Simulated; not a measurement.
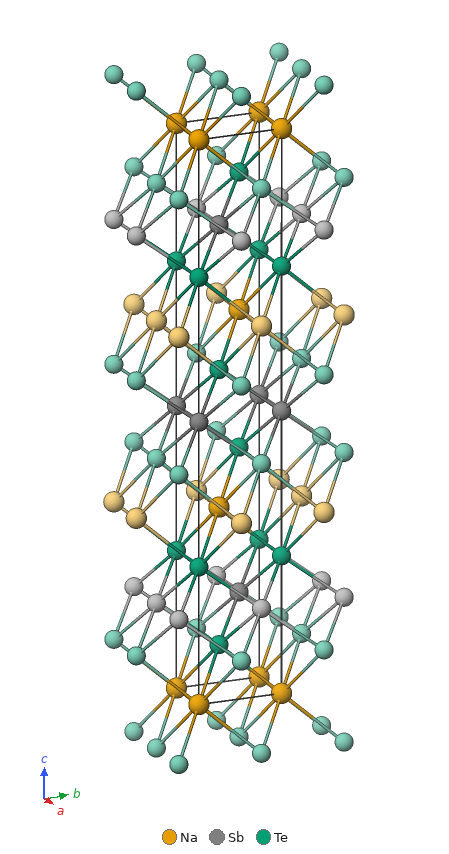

Drawn in the ball-and-stick manner and seen slightly off an axis. One conventional unit cell is outlined, and atoms on its boundary appear in each equivalent place. Every bond is drawn to its end, so some atoms lie outside the box, in fainter colours.

NaSbTe2, α-NaFeO₂ type, space group R-3m (No. 166), a = 4.430 Å, b = 4.430 Å, c = 22.867 Å, α = 90.00°, β = 90.00°, γ = 120.00°. Its origin is a structure listed in the Materials Project. Earlier steps of the study may have refined or changed the cell and positions. A calculation with the program used it as input.

This one geometry was computed with an electronic-structure code (DFT, plane waves, PAW) at four levels of theory: r2SCAN, PBE with spin-orbit coupling, PBEsol and PBE.

> Which level gives the highest pressure at this volume, and what does that say about its equilibrium volume?

Highest: PBE with spin-orbit coupling (0.1 GPa) and PBE (0.0 GPa), which points to the largest equilibrium volume. Lowest, with the smallest volume: PBEsol (-1.7 GPa). Levels within 0.5 GPa of each other can't be told apart.

> How does the band gap change with the level of theory?

PBE with spin-orbit coupling: a gap of 0.58 eV, indirect; PBEsol: a gap of 0.65 eV, indirect; PBE: a gap of 0.71 eV, indirect; r2SCAN: a gap of 0.96 eV, indirect.

> Collect the results in a table.

| level | cutoff (eV) | k-mesh of the run's cell | gap (eV) | pressure (GPa) |
| --- | --- | --- | --- | --- |
| r2SCAN | 500 | 9×9×9 | 0.96 | -0.6 |
| PBE with spin-orbit coupling | 420 | 9×9×9 | 0.58 | 0.1 |
| PBEsol | 420 | 9×9×9 | 0.65 | -1.7 |
| PBE | 420 | 9×9×9 | 0.71 | 0.0 |

Gaps are taken on the k-mesh, the band path or extra points of each run.

Wall times with 4 atoms in the input: PBEsol single point, 1.7 min; PBE single point, 1.7 min; r2SCAN single point, 2.6 min; PBE single point with spin-orbit coupling, 4.5 min. They ran on one thread of Arm Neoverse V2. Launch command: `dft run input.yaml --threads 1 --pin off --max-ram 2560MiB --backend cpu --events-out ev --progress --plain --runs-dir out`. This isn't a like-for-like benchmark. The hosts were shared with other jobs. The program was a development build.
